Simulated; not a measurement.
A series of calculations on SnO

## 1. One mode

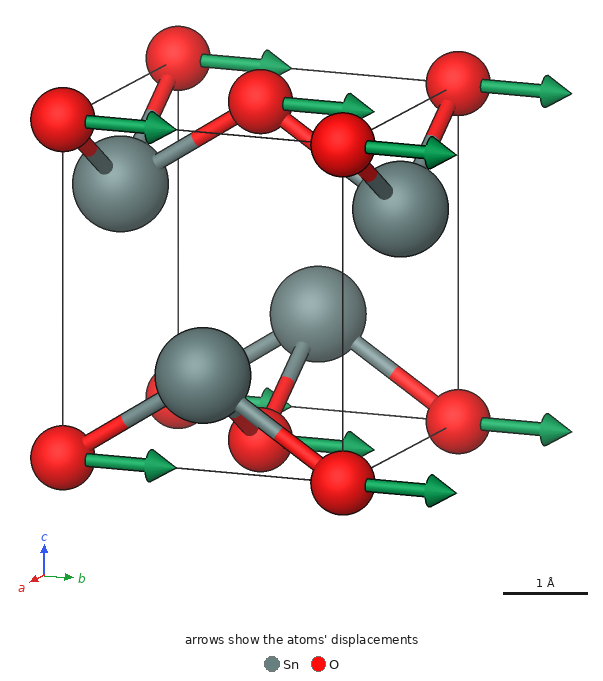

One vibrational mode of a crystal of SnO relaxed at 18 GPa at the zone centre. The green arrows give the relative displacements of the atoms. The picture is a ball-and-stick view of the cell of the calculation, seen slightly off an axis.

Computed with DFT PBEsol, scalar-relativistic, plane waves, PAW. Set-up: plane-wave cutoff 420 eV; k-point mesh 12 × 12 × 10; occupations fermi dirac; smearing width 0.15 eV; target pressure 18 GPa; no spin polarisation.

The frequencies depend somewhat on the k-mesh and the smearing.

### Describe the mode and give its frequency.

This is the E_u mode (doubly degenerate; one member of the set is drawn) at 342 cm⁻¹, optical level 3 of 6, counted from below, infrared-active by symmetry. The O sublattice moves against the Sn sublattice, along b; it stretches short O–Sn bonds (2.16 Å); the kinetic energy is shared as O 88 %, Sn 12 %. In this calculation the crystal has no gap, so free carriers would screen its infrared response.

## 2. Softest mode

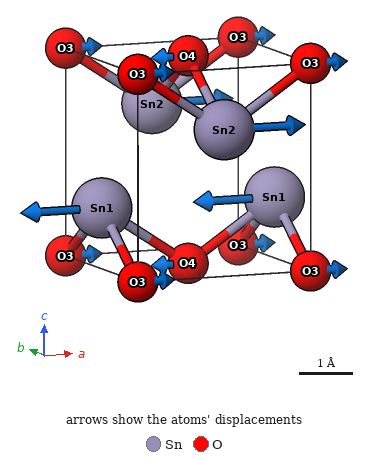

The lowest optical mode of solid SnO relaxed at 35 GPa, space group P4/nmm (No. 129), at the zone centre. The blue arrows give the relative displacements of the atoms. A ball-and-stick model of the cell of the calculation, seen slightly off an axis.

Theory: DFT PBEsol, scalar-relativistic, plane waves, PAW. (plane-wave cutoff 420 eV; k-point mesh 12 × 12 × 10; occupations fermi dirac; smearing width 0.15 eV; target pressure 35 GPa; no spin polarisation)

The frequencies depend somewhat on the k-mesh and the smearing.

Is the structure stable against all modes at this point?

Answer. Yes: this softest mode has a real frequency, and so have all others here. That speaks for this wave vector alone: the rest of the zone isn't judged here. This is the E_g mode (doubly degenerate; one member of the set is drawn) at 174 cm⁻¹, the lowest optical level, Raman-active by symmetry. All motion is along a; atoms of one kind move against one another, with no net shift of any sublattice; it mainly bends the O–Sn bonds; the kinetic energy is shared as Sn 98 %, O 2 %.

## 3. Softest mode

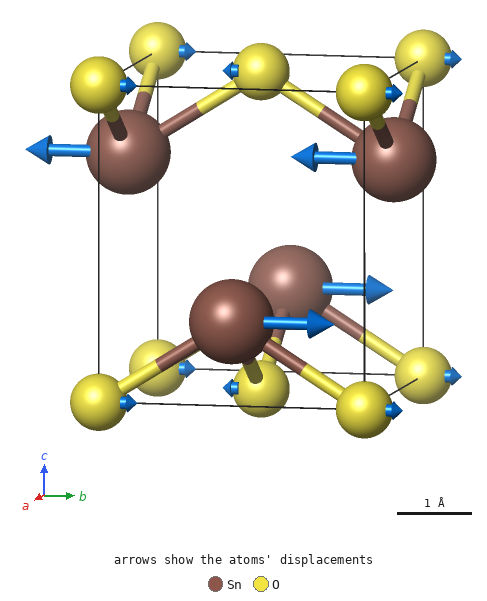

The lowest optical mode of crystalline SnO relaxed at 7 GPa, space group P4/nmm (No. 129), at the zone centre. The blue arrows are the displacements of the atoms (eigenvector over the root of the mass), of arbitrary overall length and sign. The picture is a ball-and-stick view of the cell of the calculation, seen slightly off an axis.

These are results of an electronic-structure code, DFT PBEsol, scalar-relativistic, plane waves, PAW, not measurements.

Input
```yaml
crystal:
  lattice:
    - [3.7160295289, 0.0, 0.0]
    - [0.0, 3.7160295289, 0.0]
    - [0.0, 0.0, 4.3690863263]
  atoms:
    - { symbol: Sn, position: [0.0, 0.5, 0.2656936372] }
    - { symbol: Sn, position: [0.5, 0.0, 0.7343063628] }
    - { symbol: O, position: [0.0, 0.0, 0.0] }
    - { symbol: O, position: [0.5, 0.5, 0.0] }
basis:
  ecutwfc: 420
kpoints:
  mp_grid: { grid: [12, 12, 10] }
hamiltonian:
  xc: pbesol
scf:
  occupations: { method: fermi_dirac, width: 0.15 }
output:
  eigenvalues: true
phonons:
  method: dfpt
  eigenvectors: true
```

Run as
```bash
dft run input.yaml --threads 1 --pin off --max-ram 3072MiB --backend cpu --events-out ev --progress --plain --runs-dir out
```

The frequencies depend somewhat on the k-mesh and the smearing.

### Is this crystal at a minimum with respect to the drawn distortion?

Yes: this softest mode has a real frequency, and so have all others here. That speaks for this wave vector alone: the rest of the zone isn't judged here. This is the E_g mode (doubly degenerate; one member of the set is drawn) at 16.0 meV, the lowest optical level, Raman-active by symmetry. All motion is along b; atoms of one kind move against one another, with no net shift of any sublattice; the kinetic energy is shared as Sn 99 %, O 1 %.

Run times: 3 timed runs behind this (PBEsol phonon) took 1.8 to 2.2 min of wall time each, on one thread of Intel Xeon Platinum 8488C (Sapphire Rapids). The hosts were shared, and the program was a development build.
